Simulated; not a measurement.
## LiNbO3: geometry relaxation (part 1 of 2)

The run: geometry relaxation of LiNbO3 (R-3c, 10 atoms in the cell). Method and program: DFT PBE, scalar-relativistic, plane waves, PAW, no spin polarisation.

The structure derives from an entry of the Crystallography Open Database. Figures and captions count atoms from 1; the log counts them from 0 in places.

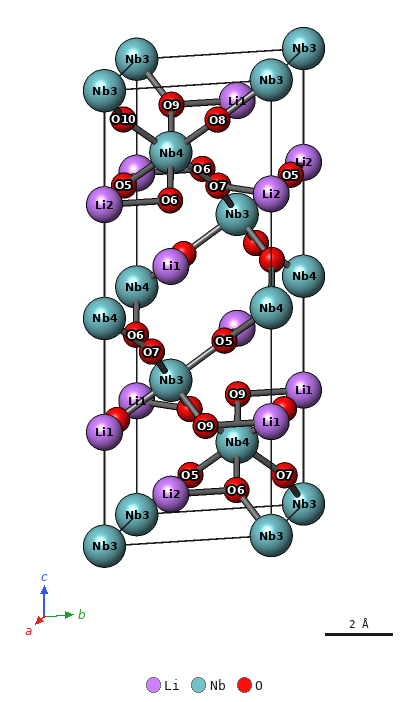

**Figure 1.** The input geometry (ball-and-stick view of the cell 3 times as large as that of the calculation, set on its symmetry axes, seen slightly off an axis; atoms are numbered from 1 in the order of the input).

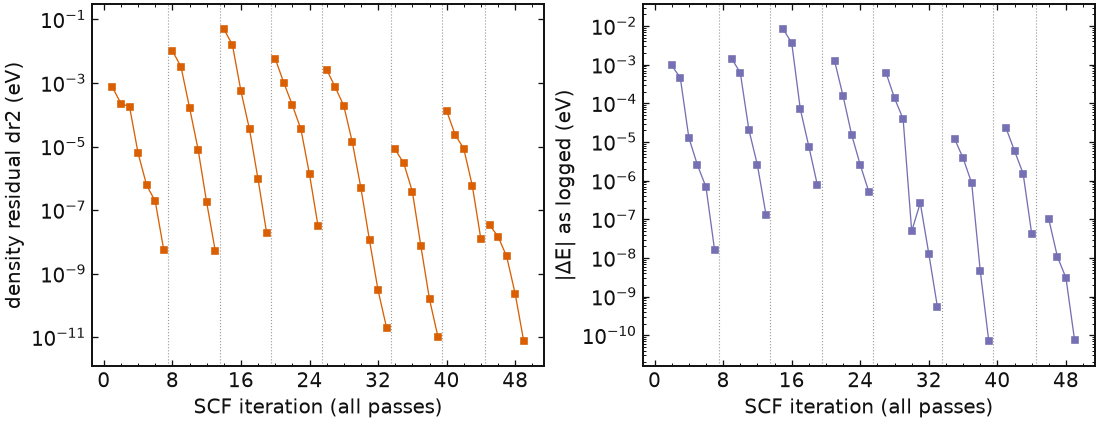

**Figure 2.** Convergence of the self-consistent field: density residual dr2 and size of the energy change against the SCF iteration. The dotted lines part the SCF passes of the relaxation: geometry steps, rejected trials and re-solves on a re-selected basis. The 8 passes take 5 to 8 iterations each, 49 in all.

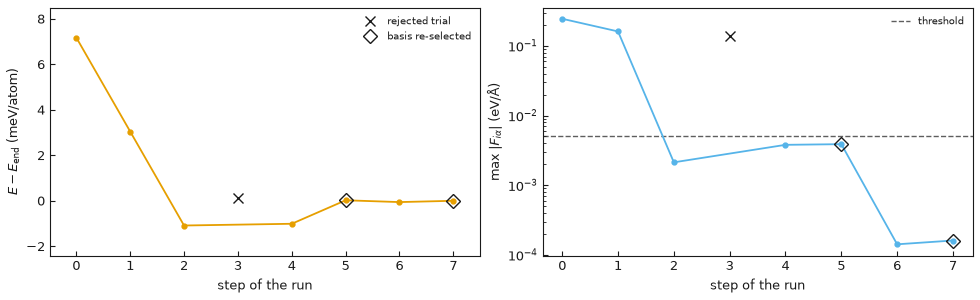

**Figure 3.** Progress of the relaxation, step by step (the first geometry is step 0 here and step 1 in the log).

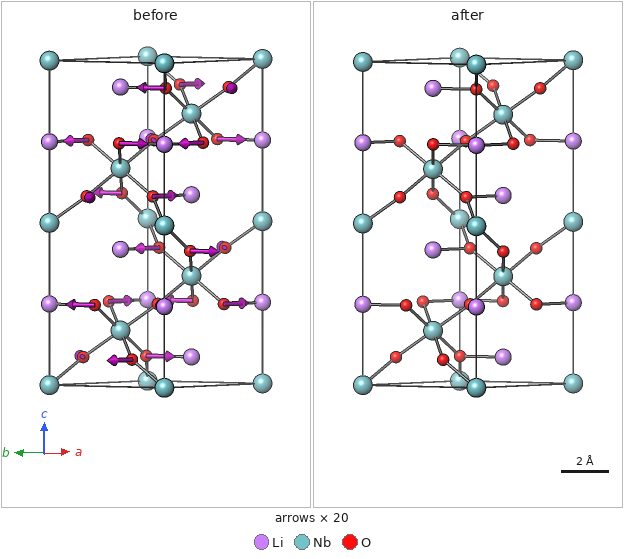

**Figure 4.** Before (left) and after (right) the relaxation, at one scale (ball-and-stick view of the cell 3 times as large as that of the calculation, set on its symmetry axes, seen at an oblique angle). The pink arrows give the displacements (without the part carried along by the change of the cell), magnified 20 times. The energy falls by 7.2 meV per atom in 5 geometry steps. Largest force component: 0.24 eV/Å at the start, 0.00016 eV/Å at the end. The pressure goes from −1.51 to −0.01 GPa. The line search rejected the trial step at point 3 (counted from 0) and went back. The largest moves relative to the cell, 0.069 Å, are those of O5, O6, O7, O8, O9 and O10. Nb and Li stay in place. The drawn cell changes as follows: a = b 5.290 → 5.223 Å (−1.3 %), c 13.849 → 13.795 Å (−0.4 %); the volume changes by −2.9 %. Among the contacts that change: Li1–O10 2.082 → 1.987 Å. Among the angles that change: Nb3–O5–Nb4 147.2° → 143.5°. The space group stays R-3c (No. 167). The energy change given includes the shifts at the re-selections in mid-walk, which come without any move. A last SCF at the same geometry on a re-selected plane-wave basis shifts the energy by +0.1 meV per atom. (Atoms are counted from 1 in the order of the input.)

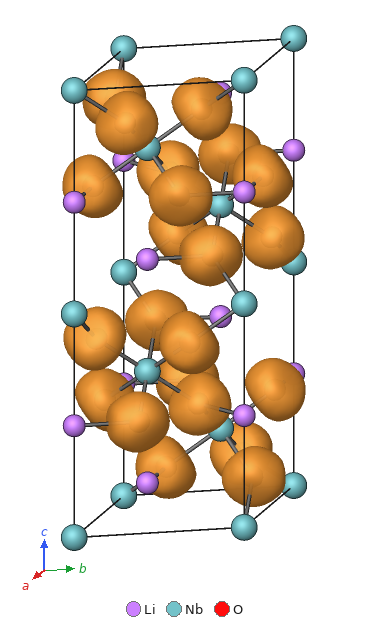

**Figure 5.** Isosurface of the ELF at 0.65 (orange), seen slightly off an axis. Core shells and regions of very low density are left out. Sticks mark near contacts. The outline is the cell set on symmetry axes. Profiles from the grid: Li–O (1.99 Å): the ELF is about 0.60 at the midpoint. Nb–O (2.00 Å): the ELF peaks at about 0.80 in the valence shell of O, 0.6 Å from its nucleus, and drops to about 0.25 between the two atoms. In a PAW calculation such maps are meaningful between the atoms, not at the nuclei.

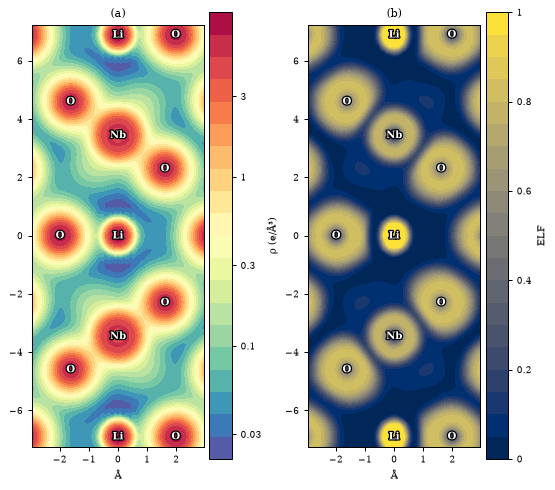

**Figure 6.** (a) valence pseudo-density; (b) ELF on the (100) plane of the conventional cell. Atoms in the plane: Li, Nb and O. Li–O (1.99 Å): the density is about 0.34 e/Å³ at the midpoint; the ELF is about 0.60 at the midpoint. Nb–O (2.00 Å): the density is about 0.87 e/Å³ at the midpoint; the ELF peaks at about 0.80 in the valence shell of O, 0.6 Å from its nucleus, and drops to about 0.25 between the two atoms. Away from the nuclei the density in this plane falls to 0.02 e/Å³ at its lowest. The strong features right at Li and Nb lie inside the PAW spheres (semicore, d or f shells) and say nothing about bonding.

The input that produced these results follows, with the program's output.

Input
```yaml
crystal:
  lattice:
    - [2.6448997443, 1.5270335794, 4.61617]
    - [-2.6448997443, 1.5270335794, 4.61617]
    - [0.0, -3.0540671587, 4.61617]
  atoms:
    - { symbol: Li, position: [0.25, 0.25, 0.25] }
    - { symbol: Li, position: [0.75, 0.75, 0.75] }
    - { symbol: Nb, position: [0.0, 0.0, 0.0] }
    - { symbol: Nb, position: [0.5, 0.5, 0.5] }
    - { symbol: O, position: [0.14355, 0.35645, 0.75] }
    - { symbol: O, position: [0.75, 0.14355, 0.35645] }
    - { symbol: O, position: [0.35645, 0.75, 0.14355] }
    - { symbol: O, position: [0.85645, 0.64355, 0.25] }
    - { symbol: O, position: [0.25, 0.85645, 0.64355] }
    - { symbol: O, position: [0.64355, 0.25, 0.85645] }
basis:
  ecutwfc: 420
kpoints:
  mp_grid: { grid: [6, 6, 6] }
hamiltonian:
  xc: pbe
scf:
  occupations: { method: gaussian, width: 0.02 }
output:
  forces: true
  stress: true
  eigenvalues: true
  write_density: true
  write_potential: true
  elf: true
  volumetric_format: npy
relax:
  adjacent_minimum: "off"
  f_tol: 0.005
  max_steps: 80
  cell: { stress_tol: 0.05 }
```

Launched with:
```bash
dft run input.yaml --threads 2 --pin off --max-ram 5120MiB --backend cpu --events-out ev --progress --plain --runs-dir out
```

Log
```
Engine: dft, x86_64-unknown-linux-gnu
Pseudopotentials: kind: paw
Pseudopotential: Li, paw, valence charge 3, recommended cutoff 420 eV (normal), Li.paw
Pseudopotential: Nb, paw, valence charge 13, recommended cutoff 420 eV (normal), Nb.paw
Pseudopotential: O, paw, valence charge 6, recommended cutoff 420 eV (normal), O.paw
Functional definition: PBE
  parameter kappa = 0.804
  parameter beta = 0.06672455060314922
  exchange = pbe_x(kappa = kappa, mu = beta*pi^2/3)
  correlation = pbe_c(beta = beta)
Crystal: 10 atoms, lattice volume = 111.864 Å³
Basis set: ecut = 420 eV, 2193 PW (Γ), exchange–correlation on 80×80×80 points (8 copies of the dense FFT grid, shifted against one another)
Bands: 44, of which v1, the nominal top of the filled ones, is band 34 counted from 1 (33 counted from 0)
Symmetry: 12 space group operations
Space group: R-3c (ITA 167), of the structure as read, at distance tolerance 4.8e-5 Å
k-points: 32 of 216
Non-local potential: Li, projectors of the file, l = 0: 3, l = 1: 2, l = 2: 1
Non-local potential: Nb, projectors of the file, l = 0: 3, l = 1: 2, l = 2: 2, l = 3: 1
Non-local potential: O, projectors of the file, l = 0: 2, l = 1: 2, l = 2: 1
PAW form: soft (Blöchl's): semilocal exchange-correlation on the pseudo side does not see the compensation charge
PAW one-centre angular grid: Li, 110 points (default); XC on 64 Gauss nodes
PAW one-centre angular grid: Nb, 590 points (default); XC on 64 Gauss nodes
PAW one-centre angular grid: O, 110 points (default); XC on 64 Gauss nodes
Initial density: superposition of atomic densities (neutral atoms: chi_scale 0, normalization atom), corrected by the library's trained network
Initial wavefunctions: pseudopotential atomic-orbital guess
Functional: x = pbe(κ = 0.804, μ = 0.2195149727645171), c = pbe(β = 0.06672455060314922)
SCF iter   1: F=—  HF=-12929.109612 eV  |F-HF|=—  |Δ(HF+E_count)|=         —  Δρ=1.27e-3  dr2=7.42e-4  ethr=1.77e-3  ⟨swp⟩=6.6  Hψ=5619  notcnv=0  defer=2
preconditioner: auto → Resta (q_TF=auto, 2.511 Å⁻¹)  ε∞=5.6  [insulator: Δε(μ)=2.411 eV  Ē_g=11.377 eV  σ=0.020 eV  W_gap=1.00  n_scr=26 (ndim 8)  ℏωp=24.3 eV  f_vac=0.014  D(μ)=0.00/eV (n_scr^D=0)  ε∞_Penn≈5.6]
SCF iter   2: F=—  HF=-12929.110568 eV  |F-HF|=—  |Δ(HF+E_count)|=   9.55e-4  Δρ=6.87e-4  dr2=2.26e-4  ethr=1.09e-6  ⟨swp⟩=2.1  Hψ=2728  notcnv=0  defer=75
SCF iter   3: F=—  HF=-12929.111028 eV  |F-HF|=—  |Δ(HF+E_count)|=   4.60e-4  Δρ=3.96e-4  dr2=1.81e-4  ethr=3.32e-7  ⟨swp⟩=2.0  Hψ=2410  notcnv=0  defer=75
SCF iter   4: F=—  HF=-12929.111015 eV  |F-HF|=—  |Δ(HF+E_count)|=   1.29e-5  Δρ=7.30e-5  dr2=6.14e-6  ethr=2.66e-7  ⟨swp⟩=2.2  Hψ=1806  notcnv=0  defer=75
SCF iter   5: F=—  HF=-12929.111017 eV  |F-HF|=—  |Δ(HF+E_count)|=   2.54e-6  Δρ=2.32e-5  dr2=6.06e-7  ethr=9.04e-9  ⟨swp⟩=2.0  Hψ=1872  notcnv=0  defer=75
SCF iter   6: F=—  HF=-12929.111018 eV  |F-HF|=—  |Δ(HF+E_count)|=   6.81e-7  Δρ=1.14e-5  dr2=1.90e-7  ethr=8.91e-10  ⟨swp⟩=2.0  Hψ=1943  notcnv=0  defer=75
SCF iter   7: F=-12929.111018 eV  HF=-12929.111018 eV  |F-HF|=1.26e-10  |Δ(HF+E_count)|=   1.62e-8  Δρ=2.13e-6  dr2=5.44e-9  ethr=1.47e-10  ⟨swp⟩=12.3  Hψ=8270  notcnv=0
SCF 1 converged in 7 iterations: F = -12929.111018 eV  dr2 = 5.44e-9
  greatest PAW one-centre occupation: 1.000 electrons in one spin orbital (limit 2), on the Li atom at site 1 (counted from 0), in its partial waves of l = 0
relax step   1: F+E_penalty+E_count = -12929.11101815 eV  Δ(F+E_penalty+E_count) = +0.000e0 eV  max|allowed force component| = 2.443e-1 eV/Å  Δτ_max = 0.0000 Å  P = -1.511 GPa  Ω = 111.864 Å³  (7 SCF iters, dr2 threshold 1.00e-7 eV, accepted)
Crystal: 10 atoms, lattice volume = 110.385 Å³
Basis set: ecut = 420 eV, 2169 PW (Γ), exchange–correlation on 80×80×80 points (8 copies of the dense FFT grid, shifted against one another)
Initial density: handed on by an earlier stage of this run
Initial wavefunctions: those handed on with the density
iter 1 solved again at ethr=1.49e-5 eV; its pass at ethr=3.10e-3 eV (dr2=1.01e-2 eV) is discarded
SCF iter   1: F=—  HF=-12929.154389 eV  |F-HF|=—  |Δ(HF+E_count)|=         —  Δρ=2.90e-3  dr2=1.03e-2  ethr=1.49e-5  ⟨swp⟩=3.2  Hψ=7678  notcnv=0
preconditioner: auto → Resta (q_TF=auto, 2.517 Å⁻¹)  ε∞=5.6  [insulator: Δε(μ)=2.510 eV  Ē_g=11.437 eV  σ=0.020 eV  W_gap=1.00  n_scr=26 (ndim 8)  ℏωp=24.5 eV  f_vac=0.010  D(μ)=0.00/eV (n_scr^D=0)  ε∞_Penn≈5.6]
SCF iter   2: F=—  HF=-12929.152958 eV  |F-HF|=—  |Δ(HF+E_count)|=   1.43e-3  Δρ=1.55e-3  dr2=3.28e-3  ethr=1.49e-5  ⟨swp⟩=1.0  Hψ=1408  notcnv=0
SCF iter   3: F=—  HF=-12929.152336 eV  |F-HF|=—  |Δ(HF+E_count)|=   6.22e-4  Δρ=3.31e-4  dr2=1.69e-4  ethr=4.82e-6  ⟨swp⟩=2.2  Hψ=2002  notcnv=0
SCF iter   4: F=—  HF=-12929.152315 eV  |F-HF|=—  |Δ(HF+E_count)|=   2.08e-5  Δρ=8.34e-5  dr2=8.10e-6  ethr=2.49e-7  ⟨swp⟩=2.8  Hψ=2189  notcnv=0
iter 5 did not close the SCF: its close was put off for the readings that it lacked (scf_convergence_deferred on its scf_iter line)
SCF iter   5: F=-12929.152318 eV  HF=-12929.152318 eV  |F-HF|=1.08e-7  |Δ(HF+E_count)|=   2.53e-6  Δρ=1.27e-5  dr2=1.75e-7  ethr=1.19e-8  ⟨swp⟩=2.0  Hψ=2353  notcnv=0
SCF iter   6: F=-12929.152318 eV  HF=-12929.152318 eV  |F-HF|=8.04e-9  |Δ(HF+E_count)|=   1.32e-7  Δρ=2.66e-6  dr2=5.28e-9  ethr=2.58e-10  ⟨swp⟩=6.5  Hψ=8148  notcnv=0
the search or the solves at the SCF's close seem to have found levels that the self-consistency loop had missed (the run counts 1). By its estimate they hold under 1e-12 electrons; where the run keeps them, the occupations were computed again with them
SCF 2 converged in 6 iterations: F = -12929.152318 eV  dr2 = 5.28e-9
relax step   2: F+E_penalty+E_count = -12929.15231788 eV  Δ(F+E_penalty+E_count) = -4.130e-2 eV  max|allowed force component| = 1.608e-1 eV/Å  Δτ_max = 0.0263 Å  P = -0.505 GPa  Ω = 110.385 Å³  energy of the carried Pulay correction = +5.724e-3 eV  (6 SCF iters, dr2 threshold 1.00e-6 eV, accepted)
Crystal: 10 atoms, lattice volume = 108.069 Å³
Basis set: ecut = 420 eV, 2121 PW (Γ), exchange–correlation on 80×80×80 points (8 copies of the dense FFT grid, shifted against one another)
iter 1 solved again at ethr=7.26e-5 eV; its pass at ethr=3.10e-3 eV (dr2=4.94e-2 eV) is discarded
SCF iter   1: F=—  HF=-12929.205725 eV  |F-HF|=—  |Δ(HF+E_count)|=         —  Δρ=5.92e-3  dr2=4.97e-2  ethr=7.26e-5  ⟨swp⟩=2.3  Hψ=6434  notcnv=0
preconditioner: auto → Resta (q_TF=auto, 2.526 Å⁻¹)  ε∞=5.6  [insulator: Δε(μ)=2.617 eV  Ē_g=11.498 eV  σ=0.020 eV  W_gap=1.00  n_scr=26 (ndim 8)  ℏωp=24.7 eV  f_vac=0.009  D(μ)=0.00/eV (n_scr^D=0)  ε∞_Penn≈5.6]
SCF iter   2: F=—  HF=-12929.197389 eV  |F-HF|=—  |Δ(HF+E_count)|=   8.34e-3  Δρ=3.20e-3  dr2=1.61e-2  ethr=7.26e-5  ⟨swp⟩=2.0  Hψ=1635  notcnv=0
SCF iter   3: F=—  HF=-12929.193713 eV  |F-HF|=—  |Δ(HF+E_count)|=   3.68e-3  Δρ=5.92e-4  dr2=5.52e-4  ethr=2.37e-5  ⟨swp⟩=2.8  Hψ=2249  notcnv=0
SCF iter   4: F=—  HF=-12929.193641 eV  |F-HF|=—  |Δ(HF+E_count)|=   7.17e-5  Δρ=1.66e-4  dr2=3.46e-5  ethr=8.12e-7  ⟨swp⟩=2.7  Hψ=2374  notcnv=0
iter 5 did not close the SCF: its close was put off for the readings that it lacked (scf_convergence_deferred on its scf_iter line)
SCF iter   5: F=-12929.193649 eV  HF=-12929.193649 eV  |F-HF|=6.64e-7  |Δ(HF+E_count)|=   7.65e-6  Δρ=3.04e-5  dr2=9.25e-7  ethr=5.08e-8  ⟨swp⟩=2.0  Hψ=2311  notcnv=0
SCF iter   6: F=-12929.193649 eV  HF=-12929.193649 eV  |F-HF|=4.21e-8  |Δ(HF+E_count)|=   7.58e-7  Δρ=5.32e-6  dr2=1.89e-8  ethr=1.36e-9  ⟨swp⟩=7.1  Hψ=8977  notcnv=0
the search or the solves at the SCF's close seem to have found levels that the self-consistency loop had missed (the run counts 1). By its estimate they hold under 1e-12 electrons; where the run keeps them, the occupations were computed again with them
SCF 3 converged in 6 iterations: F = -12929.193649 eV  dr2 = 1.89e-8
relax step   3: F+E_penalty+E_count = -12929.19364948 eV  Δ(F+E_penalty+E_count) = -4.133e-2 eV  max|allowed force component| = 2.130e-3 eV/Å  Δτ_max = 0.0482 Å  P = +0.994 GPa  Ω = 108.069 Å³  energy of the carried Pulay correction = +1.484e-2 eV  (6 SCF iters, dr2 threshold 1.00e-6 eV, accepted)
Crystal: 10 atoms, lattice volume = 109.398 Å³
Basis set: ecut = 420 eV, 2145 PW (Γ), exchange–correlation on 80×80×80 points (8 copies of the dense FFT grid, shifted against one another)
iter 1 solved again at ethr=8.42e-6 eV; its pass at ethr=3.10e-3 eV (dr2=5.73e-3 eV) is discarded
SCF iter   1: F=—  HF=-12929.182897 eV  |F-HF|=—  |Δ(HF+E_count)|=         —  Δρ=2.65e-3  dr2=5.80e-3  ethr=8.42e-6  ⟨swp⟩=2.5  Hψ=5972  notcnv=0
preconditioner: auto → Resta (q_TF=auto, 2.520 Å⁻¹)  ε∞=5.7  [insulator: Δε(μ)=2.467 eV  Ē_g=11.305 eV  σ=0.020 eV  W_gap=1.00  n_scr=26 (ndim 8)  ℏωp=24.6 eV  f_vac=0.012  D(μ)=0.00/eV (n_scr^D=0)  ε∞_Penn≈5.7]
SCF iter   2: F=—  HF=-12929.181630 eV  |F-HF|=—  |Δ(HF+E_count)|=   1.27e-3  Δρ=9.80e-4  dr2=1.02e-3  ethr=8.42e-6  ⟨swp⟩=2.1  Hψ=2395  notcnv=0
SCF iter   3: F=—  HF=-12929.181479 eV  |F-HF|=—  |Δ(HF+E_count)|=   1.52e-4  Δρ=4.70e-4  dr2=2.01e-4  ethr=1.51e-6  ⟨swp⟩=2.0  Hψ=1460  notcnv=0
SCF iter   4: F=—  HF=-12929.181464 eV  |F-HF|=—  |Δ(HF+E_count)|=   1.52e-5  Δρ=1.83e-4  dr2=3.50e-5  ethr=2.96e-7  ⟨swp⟩=2.0  Hψ=2164  notcnv=0
SCF iter   5: F=—  HF=-12929.181466 eV  |F-HF|=—  |Δ(HF+E_count)|=   2.55e-6  Δρ=3.18e-5  dr2=1.33e-6  ethr=5.14e-8  ⟨swp⟩=2.0  Hψ=1936  notcnv=0
SCF iter   6: F=-12929.181467 eV  HF=-12929.181467 eV  |F-HF|=1.06e-8  |Δ(HF+E_count)|=   5.15e-7  Δρ=4.12e-6  dr2=3.08e-8  ethr=1.47e-9  ⟨swp⟩=10.1  Hψ=8877  notcnv=0
SCF 4 converged in 6 iterations: F = -12929.181467 eV  dr2 = 3.08e-8
relax step   4: F+E_penalty+E_count = -12929.18146675 eV  Δ(F+E_penalty+E_count) = +1.218e-2 eV  max|allowed force component| = 1.370e-1 eV/Å  Δτ_max = 0.0054 Å  P = -1.941 GPa  Ω = 109.398 Å³  energy of the carried Pulay correction = +9.585e-3 eV  (6 SCF iters, dr2 threshold 1.00e-6 eV, rejected (line search))
Crystal: 10 atoms, lattice volume = 108.805 Å³
Basis set: ecut = 420 eV, 2133 PW (Γ), exchange–correlation on 80×80×80 points (8 copies of the dense FFT grid, shifted against one another)
iter 1 solved again at ethr=4.44e-6 eV; its pass at ethr=3.10e-3 eV (dr2=3.02e-3 eV) is discarded
SCF iter   1: F=—  HF=-12929.193681 eV  |F-HF|=—  |Δ(HF+E_count)|=         —  Δρ=1.68e-3  dr2=2.63e-3  ethr=4.44e-6  ⟨swp⟩=2.4  Hψ=6073  notcnv=0
preconditioner: auto → Resta (q_TF=auto, 2.523 Å⁻¹)  ε∞=5.7  [insulator: Δε(μ)=2.500 eV  Ē_g=11.407 eV  σ=0.020 eV  W_gap=1.00  n_scr=26 (ndim 8)  ℏωp=24.7 eV  f_vac=0.011  D(μ)=0.00/eV (n_scr^D=0)  ε∞_Penn≈5.7]
SCF iter   2: F=—  HF=-12929.193061 eV  |F-HF|=—  |Δ(HF+E_count)|=   6.20e-4  Δρ=7.09e-4  dr2=7.42e-4  ethr=3.86e-6  ⟨swp⟩=2.0  Hψ=1981  notcnv=0
SCF iter   3: F=—  HF=-12929.192925 eV  |F-HF|=—  |Δ(HF+E_count)|=   1.36e-4  Δρ=4.07e-4  dr2=1.91e-4  ethr=1.09e-6  ⟨swp⟩=2.9  Hψ=2157  notcnv=0
SCF iter   4: F=—  HF=-12929.192886 eV  |F-HF|=—  |Δ(HF+E_count)|=   3.94e-5  Δρ=1.10e-4  dr2=1.35e-5  ethr=2.81e-7  ⟨swp⟩=2.0  Hψ=1983  notcnv=0
SCF iter   5: F=—  HF=-12929.192886 eV  |F-HF|=—  |Δ(HF+E_count)|=   4.92e-8  Δρ=2.01e-5  dr2=4.89e-7  ethr=1.98e-8  ⟨swp⟩=2.9  Hψ=2537  notcnv=0
SCF iter   6: F=—  HF=-12929.192886 eV  |F-HF|=—  |Δ(HF+E_count)|=   2.66e-7  Δρ=3.63e-6  dr2=1.12e-8  ethr=7.20e-10  ⟨swp⟩=2.0  Hψ=2394  notcnv=0
SCF iter   7: F=—  HF=-12929.192886 eV  |F-HF|=—  |Δ(HF+E_count)|=   1.27e-8  Δρ=5.87e-7  dr2=2.99e-10  ethr=1.65e-11  ⟨swp⟩=2.0  Hψ=2431  notcnv=0
SCF iter   8: F=-12929.192886 eV  HF=-12929.192886 eV  |F-HF|=3.27e-11  |Δ(HF+E_count)|=  5.42e-10  Δρ=1.40e-7  dr2=1.95e-11  ethr=1.00e-12  ⟨swp⟩=6.7  Hψ=6232  notcnv=0
SCF 5 converged in 8 iterations: F = -12929.192886 eV  dr2 = 1.95e-11
```

The PBE cell relaxation behind this (10 atoms in its input) took 36 s of wall time on 2 threads of AMD EPYC 7R43 (Zen 3), with a peak memory of 0.54 GiB. The host was shared, so the time is rough. The program was a development build.
